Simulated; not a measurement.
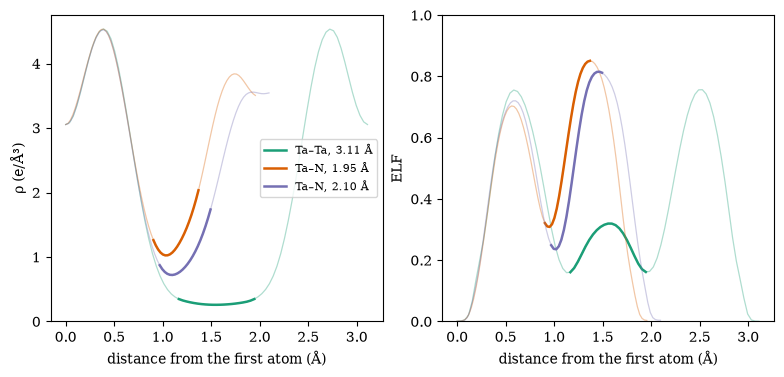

Figure 1: TaN. Valence electron density and ELF along straight lines between neighbouring atoms. Thin, pale parts lie inside the atomic spheres.

Space group P6₃mc; computed pressure about 5 GPa in this cell.

The calculation used Kohn-Sham DFT of a periodic cell, r2SCAN, built-in PAW.

In a PAW calculation such maps are meaningful between the atoms, not at the nuclei.

```cif
data_structure
_symmetry_space_group_name_H-M 'P 1'
_symmetry_Int_Tables_number 1
_cell_length_a 3.1102
_cell_length_b 3.1102
_cell_length_c 6.0677
_cell_angle_alpha 90.000
_cell_angle_beta 90.000
_cell_angle_gamma 120.000
_cell_volume 50.83
loop_
_atom_site_label
_atom_site_type_symbol
_atom_site_fract_x
_atom_site_fract_y
_atom_site_fract_z
_atom_site_occupancy
Ta1 Ta 0.33333 0.66667 0.03143 1
Ta2 Ta 0.66667 0.33333 0.53143 1
N1 N 0.33333 0.66667 0.35357 1
N2 N 0.66667 0.33333 0.85357 1
```

Compare the contacts.

Answer. Ta–Ta (3.11 Å): ρ is about 0.26 e/Å³ halfway; the ELF is about 0.30 at the midpoint.
Ta–N (1.95 Å): the density is about 1.1 e/Å³ at the midpoint; the ELF peaks at about 0.85 in the valence shell of N, 0.6 Å from its nucleus, and drops to about 0.30 between the two atoms.
Ta–N (2.10 Å): the density is about 0.74 e/Å³ at the midpoint; the ELF peaks at about 0.80 in the valence shell of N, 0.6 Å from its nucleus, and drops to about 0.25 between the two atoms (no shared electron pair shows on this line).

The r2SCAN cell relaxation behind this (4 atoms in its input) took 96 s of wall time on 2 threads of Arm Neoverse V1, with a peak memory of 0.5 GiB. Command: `dft run input.yaml --threads 2 --pin off --max-ram 5632MiB --backend cpu --events-out ev --progress --plain --runs-dir out`. The host was shared with other jobs. The program was a development build.
